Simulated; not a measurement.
Si3N4

Input file:

```
crystal:
  lattice:
    - [-3.23735, 3.23735, 3.23735]
    - [3.23735, -3.23735, 3.23735]
    - [3.23735, 3.23735, -3.23735]
  atoms:
    - { symbol: Si, position: [0.25, 0.125, 0.875] }
    - { symbol: Si, position: [0.875, 0.25, 0.125] }
    - { symbol: Si, position: [0.75, 0.375, 0.625] }
    - { symbol: Si, position: [0.625, 0.75, 0.375] }
    - { symbol: Si, position: [0.125, 0.875, 0.25] }
    - { symbol: Si, position: [0.375, 0.625, 0.75] }
    - { symbol: "N", position: [0.5628, 0.5628, 0.5628] }
    - { symbol: "N", position: [0.4372, 0.5, 0.0] }
    - { symbol: "N", position: [0.5, 0.0, 0.9372] }
    - { symbol: "N", position: [0.0, 0.4372, 0.5] }
    - { symbol: "N", position: [0.9372, 0.5, 0.0] }
    - { symbol: "N", position: [0.0628, 0.0628, 0.0628] }
    - { symbol: "N", position: [0.0, 0.9372, 0.5] }
    - { symbol: "N", position: [0.5, 0.0, 0.4372] }
kpoints:
  mp_grid: { grid: [6, 6, 6] }
scf:
  occupations: { method: fermi_dirac, width: 0.02 }
hamiltonian:
  xc: pbe
  pseudopotentials: { kind: paw }
output:
  forces: true
  stress: true
  populations: true
  efg:
    quadrupole_moments_barn: { "N": 0.02044 }
    contact_densities: true
  write_density: true
  write_potential: true
  elf: true
  volumetric_format: npy
relax:
  f_tol: 0.02
  max_steps: 60
```

Command:

```sh
dft run input.yaml --threads 1 --pin off --max-ram 2560MiB --backend cpu --events-out ev --progress --plain --runs-dir out
```

Below, planes, directions and counts refer to the conventional cell (a = 6.47 Å, b = 6.47 Å, c = 6.47 Å, α = 90.00°, β = 90.00°, γ = 90.00°).

The fields are those of the relaxed geometry.

Space group I-43d.

Level of theory: DFT, PBE, plane-wave PAW, default files, scalar-relativistic.

### What can the converged valence pseudo-density and electron localisation function tell about the bonding?

Si–N (1.75 Å): ρ at the midpoint is about 1.1 e/Å³; the ELF peaks at about 0.90 between the atoms; a shared but strongly polarised pair.

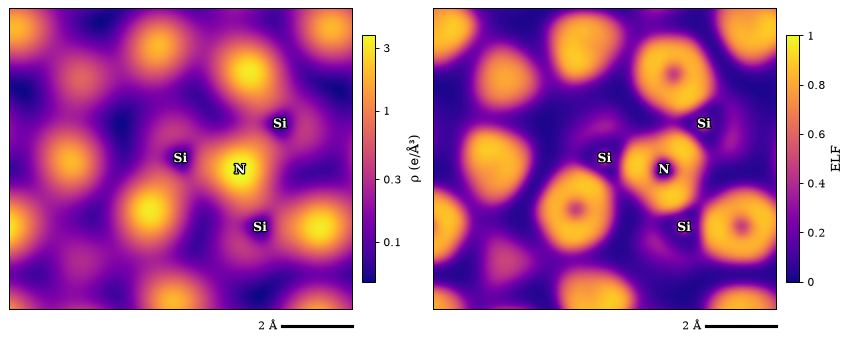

Computed valence pseudo-density and electron localisation function on the (111) plane of the conventional cell, in this order. Atoms just off the plane (Si, 0.9 Å away and N, 0.3 Å away) can leave unmarked features too.

In a PAW calculation such maps are meaningful between the atoms, not at the nuclei.

Cost: the run behind this (14 atoms in its input) took 21 s (wall time) on one thread of Arm Neoverse V1. The host was shared, so the time is rough. The program was a development build.
